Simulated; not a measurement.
Input

```
crystal:
  lattice:
    - [3.0471359554, 0.0, 0.0]
    - [0.0, 3.0471359554, 0.0]
    - [0.0, 0.0, 3.0471359554]
  atoms:
    - { symbol: Mg, position: [-0.0367558263, 0.0, -0.0367558263] }
    - { symbol: Rh, position: [0.5086812697, 0.5, 0.5086812697] }
basis:
  ecutwfc: 520.0
kpoints:
  mp_grid: { grid: [14, 14, 14] }
hamiltonian:
  xc: lda
scf:
  occupations: { method: gaussian, width: 0.15 }
output:
  forces: true
  stress: true
  eigenvalues: true
  write_density: true
  write_potential: true
  elf: true
  volumetric_format: npy
```

Launched as:

```sh
dft run input.yaml --threads 1 --pin off --max-ram 2048MiB --backend cpu --events-out ev --progress --plain --runs-dir out
```

Below, planes, directions and counts refer to the conventional cell (a = 3.05 Å, b = 4.31 Å, c = 4.31 Å, α = 90.00°, β = 90.00°, γ = 90.00°).

Space group Amm2; not relaxed (largest force 1.3 eV/Å); computed without spin polarisation.

All numbers below come from an electronic-structure code, DFT LDA, scalar-relativistic, plane waves, PAW.

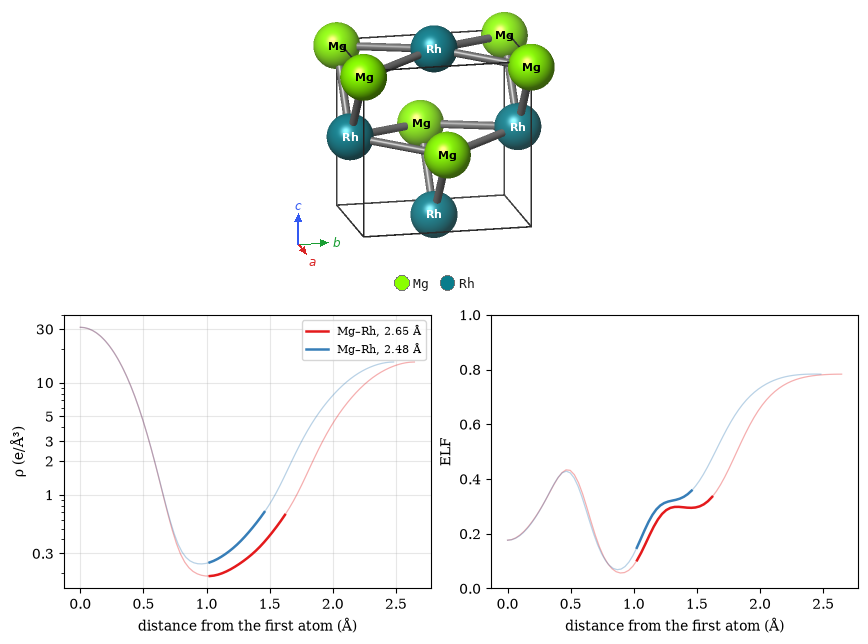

MgRh. Valence electron density and ELF along straight lines between neighbouring atoms. Thin, pale parts lie inside the atomic spheres. The structure is drawn too.

Core electrons are frozen (PAW), and the valence fields are smoothed inside the atomic spheres.

Compare the contacts.

Mg–Rh (2.65 Å): the density is about 0.27 e/Å³ at the midpoint; the ELF is about 0.30 at the midpoint (no localised pair shows between them).
Mg–Rh (2.48 Å): the density is about 0.36 e/Å³ at the midpoint; the ELF is about 0.30 at the midpoint.

The LDA single point behind this (2 atoms in its input) took 38 s (wall time) on one thread of AMD EPYC 7R43 (Zen 3). The host was shared, and the program was a development build.
